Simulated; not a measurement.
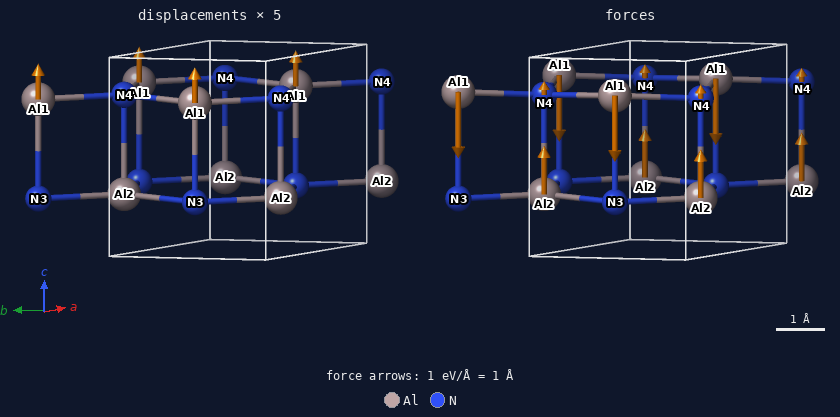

Left: a symmetric starting cell of AlN, with orange arrows for the displacements applied to it. Right: the displaced structure with the computed forces. Style: ball-and-stick. Shown: the cell of the calculation, repeated 2 × 2 × 1 with one cell outlined, from a free direction.

These are results of an electronic-structure code, DFT PBE, scalar-relativistic, plane waves, PAW, not measurements. Settings: plane-wave cutoff 420 eV; k-point mesh 9 × 9 × 6; occupations gaussian; smearing width 0.02 eV; no spin polarisation.

Describe the distortion and the response.

Answer. A single atom, Al1, is moved by 0.15 Å along +c. No relaxation follows. The starting cell wasn't computed here and needn't be at equilibrium, so the pressure needn't be due to the change alone. Some distances before and after: Al–N 2.094 → 1.944 to 2.244 Å, Al–N 1.912 → 1.912 to 1.918 Å. The space group (tolerance 0.01 Å) goes from P6_3/mmc (No. 194) to P3m1 (No. 156). The pressure is 1.7 GPa (not all of it need come from the change, since the unchanged cell can be under pressure at this level too). The principal stresses (compression positive) are 4.4 GPa along c and 0.3 GPa across it. The largest force is 1.4 eV/Å, on Al1, along −c. The forces mostly point back along the displacements (cosine −0.80).

Timing: the PBE single point behind this (4 atoms in its input) needed 2.7 s (wall time) on one thread (processor not recorded). The program was a development build.
